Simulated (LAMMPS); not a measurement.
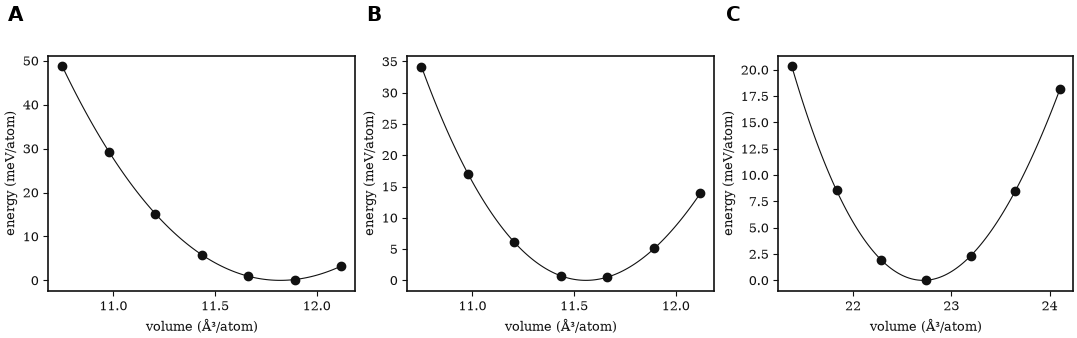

Each panel shows the energy against volume for one of these solids: Cu, P6_3/mmc (No. 194); Fe, Fmmm (No. 69); GaAs, P6_3mc (No. 186).

Computed with LAMMPS 22 Jul 2025 update 4: interatomic potential or force field; energies at scaled volumes of the given cell, shape and fractions fixed unless a setting frees them, counted from the fit's minimum, third-order Birch-Murnaghan fit.

**Which panel belongs to which solid?**

A is Cu (energy from 0.19 meV/atom to 48.71 meV/atom, V0 11.82 Å³/atom, B0 142 GPa); B is Fe (energy from 0.52 meV/atom to 34.16 meV/atom, V0 11.56 Å³/atom, B0 174 GPa); C is GaAs (energy from 0.01 meV/atom to 20.32 meV/atom, V0 22.71 Å³/atom, B0 75.1 GPa).

For Cu, limits of the calculation: the atomic fractions, and in a volume scan the shape, are frozen while scaling, which makes layered, chain and framework solids too stiff.

For Fe, limits of the calculation: the atomic fractions, and in a volume scan the shape, are frozen while scaling, which makes layered, chain and framework solids too stiff.

For GaAs, limits of the calculation: the atomic fractions, and in a volume scan the shape, are frozen while scaling, which makes layered, chain and framework solids too stiff.

Timing: 3 timed runs behind this took 0.14 to 0.35 s of wall time each, on one thread of various Arm Neoverse and Intel Xeon processors. Launch command: `lmp -in in.lammps -log none -nocite`. The hosts were shared with other jobs, which can slow a run.
